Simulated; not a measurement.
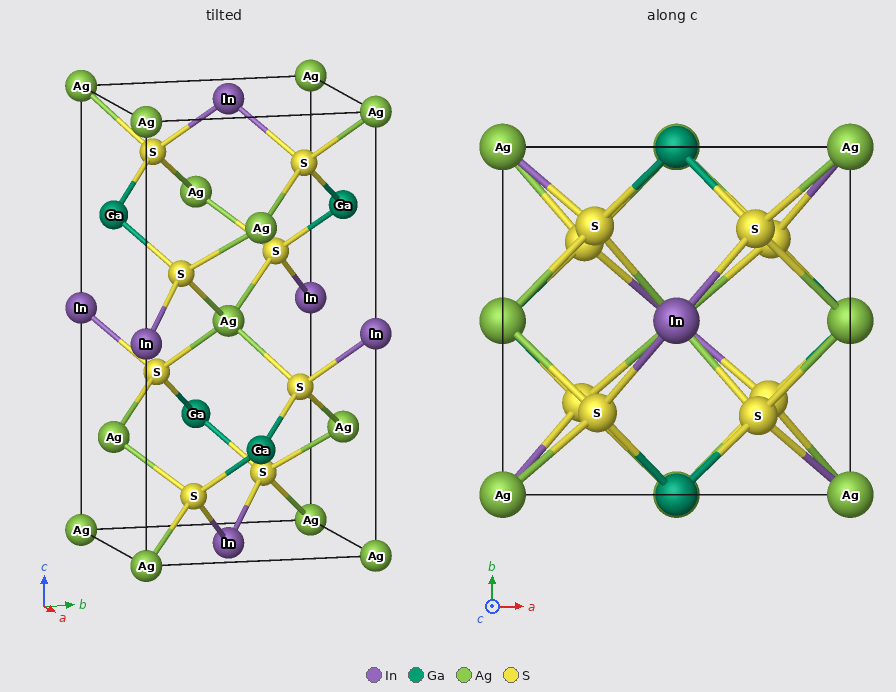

This ball-and-stick model is shown slightly off an axis and along the c axis. The outline marks the conventional unit cell.

Unit-cell dimensions: a = 5.852 Å, b = 5.852 Å, c = 11.032 Å, α = 90.00°, β = 90.00°, γ = 90.00°.

### What ratio of elements does the structure have?

InGaAg$_{2}$S$_{4}$. The cell holds 2 In, 2 Ga, 4 Ag, 8 S, counting shared atoms by their share.

### What kind of lattice is this?

Body-centred tetragonal.

### How many neighbours does S have, and of what kind?

Two Ag, one Ga and one In in a distorted tetrahedral arrangement (about 2.6 Å to Ag, 2.3 Å to Ga, 2.5 Å to In).

### Does the bonding give isolated units, chains, sheets or a framework?

The bonds build a three-dimensional framework.

It goes back to a structure listed in the Materials Project. Earlier steps of the study may have refined or changed the cell and positions. It went into a calculation with the program.

Run time: a run of the PBE single point behind this (8 atoms in its input) needed 4.7 s (wall time) on 4 threads of Arm Neoverse N1, with a peak memory of 0.58 GiB. The host was shared with other jobs. The program was a development build.
